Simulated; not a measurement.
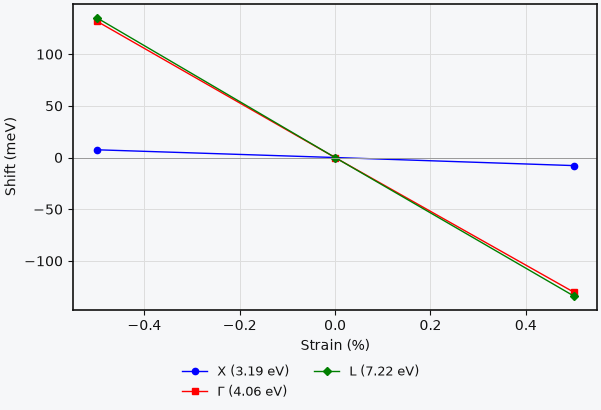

Shifts of the lowest conduction level at the points named, against the centre of the valence top at Γ (unstrained energies in the legend).

System: zincblende AlN, space group F-43m (No. 216), 2 atoms in the primitive cell, in a cell relaxed beforehand; cubic a = 4.377 Å. Here all lengths are changed by ±0.5 %, and the atoms are carried along without relaxing. Method: PBEsol, built-in PAW set, no spin polarisation, no spin-orbit coupling, 8×8×8 k mesh, 420 eV cutoff, fixed occupations.

### How fast does each conduction level move?

For each 1 % of strain: −15 meV at X, −262 meV at Γ and −269 meV at L. Over dlnV = 3 % that gives deformation potentials of −0.5 eV at X, −8.7 eV at Γ and −9.0 eV at L, against the valence top.

The PAW data sets were made with another functional. LDA, GGA and most meta-GGA functionals understate gaps. The usual form of AlN is wurtzite.

Timing: 3 timed runs behind this (inputs of 2 atoms) took 1.2 s of wall time each, on one thread of Arm Neoverse V1. The hosts were shared, so the times are rough. The program was a development build.
